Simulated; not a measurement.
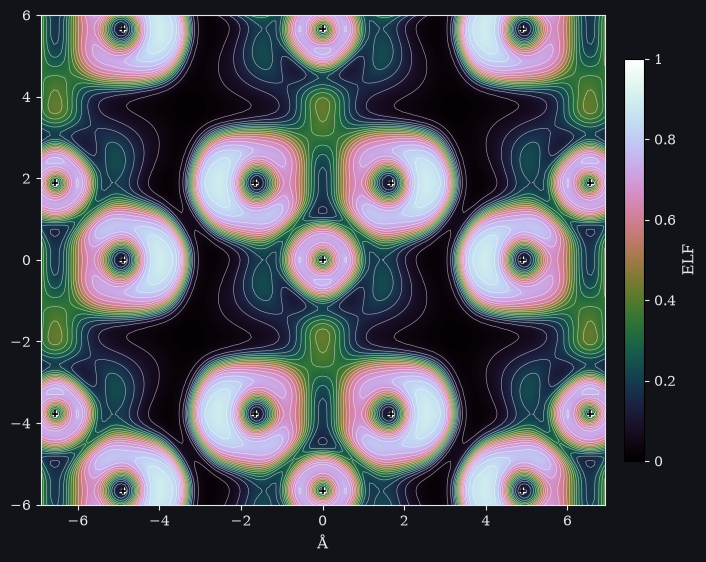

The ELF on a plane through atoms (crosses mark nuclei in the plane).

Theory: DFT, PBEsol, PAW with the program's default frozen-core files, scalar-relativistic; relaxation of cell and atoms.

Candidates:
A. YSe, a = 5.69 Å, b = 5.69 Å, c = 5.69 Å, α = 90.00°, β = 90.00°, γ = 90.00°. Space group Fm-3m; computed without spin polarisation.
B. MoSe2, a = 3.27 Å, b = 3.27 Å, c = 13.12 Å, α = 90.00°, β = 90.00°, γ = 120.00°. Space group P6₃/mmc; computed without spin polarisation.
C. Ir, a = 3.83 Å, b = 3.83 Å, c = 3.83 Å, α = 90.00°, β = 90.00°, γ = 90.00°. Space group Fm-3m; computed without spin polarisation.

**Which system is this?**

Candidate B: MoSe2 on the (110) plane of the conventional cell, which holds Mo and Se. Mo–Se (2.52 Å): the ELF is about 0.50 at the midpoint.

Time and hardware: 3 timed runs behind this (PBEsol relaxation) needed 12 to 42 s of wall time each, on 1 to 2 threads of Arm Neoverse V1 or Intel Xeon Platinum 8488C (Sapphire Rapids). The hosts were shared, so the times are rough. The program was a development build.
